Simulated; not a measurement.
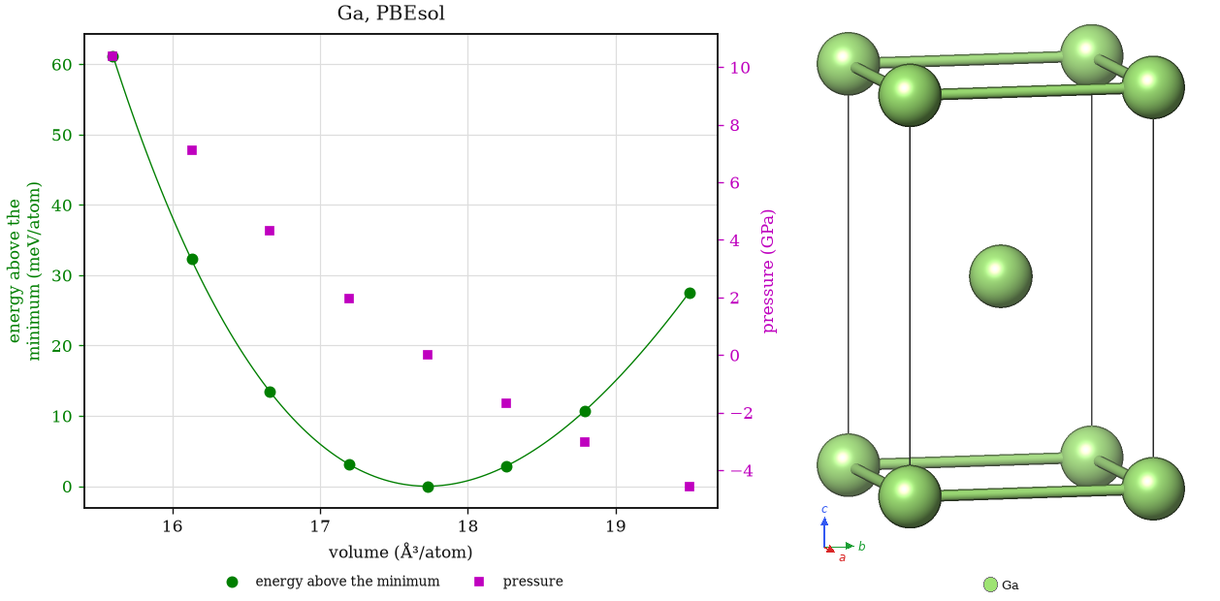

Energy above the minimum and pressure against volume for Ga, space group I4/mmm (No. 139). The conventional cell is drawn beside the plot.

A third-order Birch–Murnaghan fit gives V0 = 17.72 Å³/atom, B0 = 59.9 GPa and B′ = 4.9. The energy above the minimum is 61.1 meV/atom at volume 15.598 Å³/atom and 27.5 meV/atom at 19.497 Å³/atom; the lowest computed point is at volume 17.725 Å³/atom (0.0 meV/atom). The pressure falls from 10.39 GPa at volume 15.598 Å³/atom to −4.56 GPa at 19.497 Å³/atom, and changes sign near 17.72 Å³/atom. The solid is metallic at every point.

How it was computed, with an electronic-structure code: third-order Birch-Murnaghan fit to density functional energies at scaled volumes of the given relaxed cell, shape and atoms relaxed at each volume (as far as symmetry leaves them free); energies count from the fitted minimum; plane waves with PAW datasets, Γ-centred k mesh. Level: PBEsol, no spin polarisation.

wave cutoff 420 eV; k mesh 20×20×20; occupations Gaussian; smearing width 0.1 eV.

Cell as given: a = 3.005 Å, b = 3.005 Å, c = 3.005 Å, α = 124.46°, β = 124.46°, γ = 82.44°; 1 atom.

Wall times, where recorded: PBEsol fixed-volume relaxation (7 runs), 50 to 81 s each; PBEsol cell relaxation, 90 s. They ran on one thread of Intel Xeon at 2.5 GHz (Skylake/Cascade Lake). The times give a sense of scale, and aren't a controlled comparison. The hosts were shared with other jobs. The program was a development build.
